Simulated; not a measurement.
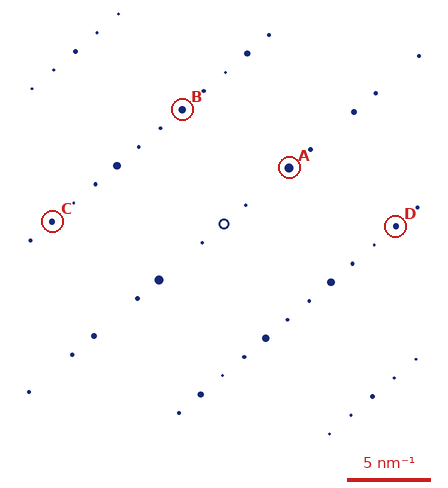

Kinematic zone-axis pattern, calculated for 80 keV electrons with B = 0.5 Å². The zone axis points towards the electron source and the pattern is seen from the source side.

Zr2Au, space group I4/mmm (No. 139), a = 3.26 Å, c = 11.60 Å. Structure: the end point of a relaxation (final pressure about 5 GPa) with the program, DFT, PAW plane waves, pbe.

```json
{"atom": "Zr", "site": "4e", "symmetry": "4mm", "x": "0.0000", "y": "0.0000", "z": "0.3396"}
{"atom": "Au", "site": "2a", "symmetry": "4/mmm", "x": "0.0000", "y": "0.0000", "z": "0.0000"}
```

Spot A is indexed 0 0 -6 and spot B -1 2 -3.

Index the other marked spots.

C = −2A + B = -1 2 9 (d = 0.965 Å). D = 2A − B = 1 -2 -9 (d = 0.965 Å).

Find the zone axis.

The cross product of A and B is parallel to [210]; every spot obeys hu + kv + lw = 0.

What are the spacings of A and B and the angle between them?

d(A) = 1.933 Å, d(B) = 1.363 Å, and the angle is 69.4°.

Time and hardware: the run behind this (3 atoms in its input) took 26 s of wall time on 2 threads of Intel Xeon Platinum 8488C (Sapphire Rapids). The host was shared, so the time is rough. The program was a development build.
